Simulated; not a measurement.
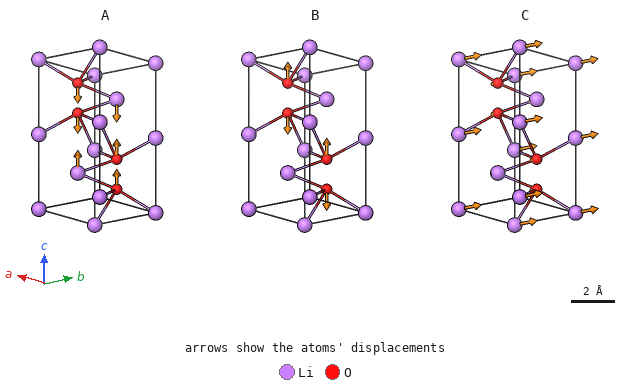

Modes of crystalline LiO, space group P6₃/mmc (No. 194), at the zone centre (one member of each degenerate set). The orange arrows give the relative displacements of the atoms. Style: ball-and-stick. Shown: the cell of the calculation, from a free direction.

Theory: DFT PBE, scalar-relativistic, plane waves, PAW.

Frequencies are those without the non-analytic (LO–TO) term.

Give the symmetry species and the selection rules of each.

Answer. A is B₁g, silent by symmetry (neither infrared- nor Raman-active) (254 cm⁻¹). B is A₁g, Raman-active by symmetry (793 cm⁻¹). C is E₁u, infrared-active by symmetry (287 cm⁻¹). The crystal has a centre of inversion, so no mode is both.

Timing: the PBE phonon run behind this took 54 s on 2 threads of Arm Neoverse V1, with a peak memory of 0.58 GiB. The host was shared, so the time is rough. The program was a development build.
